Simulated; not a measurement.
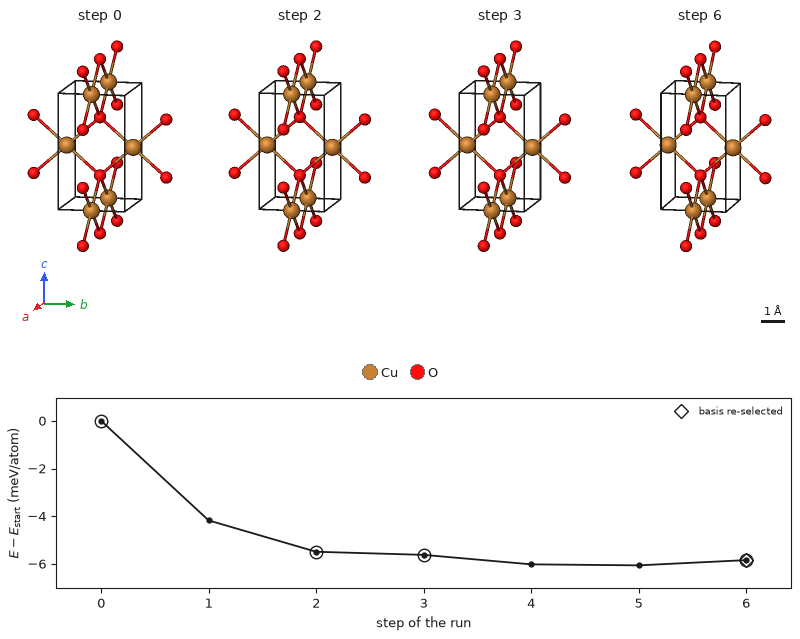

Frames of a relaxation of crystalline CuO (set up in Cccm), marked on the history of the run. The picture is a ball-and-stick view of the cell of the calculation, seen slightly off an axis.

Computed with an electronic-structure code, DFT r2SCAN, scalar-relativistic, plane waves, PAW. Set-up: plane-wave cutoff 500 eV; k-point mesh 14 × 14 × 8; occupations gaussian; smearing width 0.1 eV; collinear spin; cell and atoms relaxed; force threshold 0.005 eV/Å; at most 80 steps.

> What happens along the run?

After 5 accepted moves (6 points after the start) the energy has fallen by 5.8 meV per atom. All forces vanish by symmetry, so only the cell relaxes. Pressure: −4.09 GPa at the start and −0.01 GPa at the end. At 1 point the geometry stayed and the basis and grid were re-selected for the new cell (energy shift of 0.2 meV per atom at most each time). The atoms keep their places relative to the cell (all moves are under 0.005 Å). Cell: a = b 2.933 → 2.887 Å (−1.6 %), c 5.156 → 5.161 Å (+0.1 %), γ 94.5° → 90.2°. Volume −2.7 %. Near-neighbour distances that change, for instance: Cu–O 1.952 → 1.936 Å. Among the angles between lasting bonds that change: Cu–O–Cu 113.1° → 116.3°, Cu–O–Cu 118.7° → 116.5°. The space group, which depends on the tolerance, stays Cccm (No. 66). Energy changes below include the shifts from bases selected anew. From step 0 to 2: volume −3.0 %, energy −5.5 meV per atom. From step 2 to 3: energy −0.1 meV per atom. From step 3 to 6: volume +0.2 %, energy −0.2 meV per atom.
